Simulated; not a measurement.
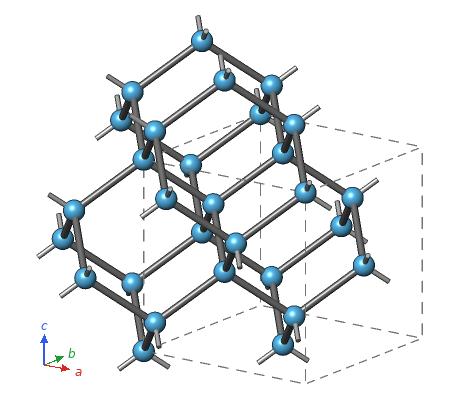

The net above was derived from one of the structures below (computed or model cells, partly hypothetical) by pruning terminal atoms and folding two-connected atoms into edges (only the bonds listed count; of a layer or chain structure one layer or chain is shown).

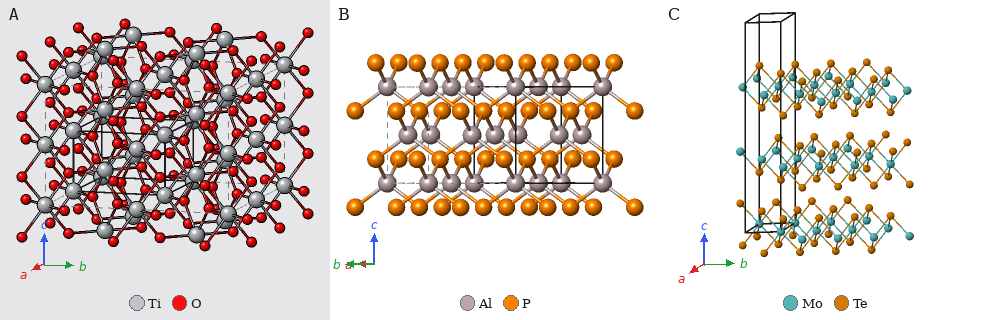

A: TiO₂ (bonds: O–Ti below 2.3 Å)
B: AlP (bonds: Al–P below 2.7 Å)
C: Te₂Mo (bonds: Mo–Te below 3.1 Å)
All are geometries used in or obtained from electronic-structure calculations.

Which structure gives this net?

B, AlP: a uninodal 4-connected, three-periodic net; Al and P are 4-connected nodes. It is the dia net, known from diamond, zinc blende and cristobalite. The others give a binodal (3,6)-connected, three-periodic net (A) and a binodal (3,6)-connected, two-periodic (layers) net (C).

Run times: 3 timed runs behind this (inputs of 2 to 6 atoms) took 0.29 to 11 s of wall time each, on 4 threads of various AMD EPYC and Arm Neoverse processors. The hosts were shared, and the program was a development build.
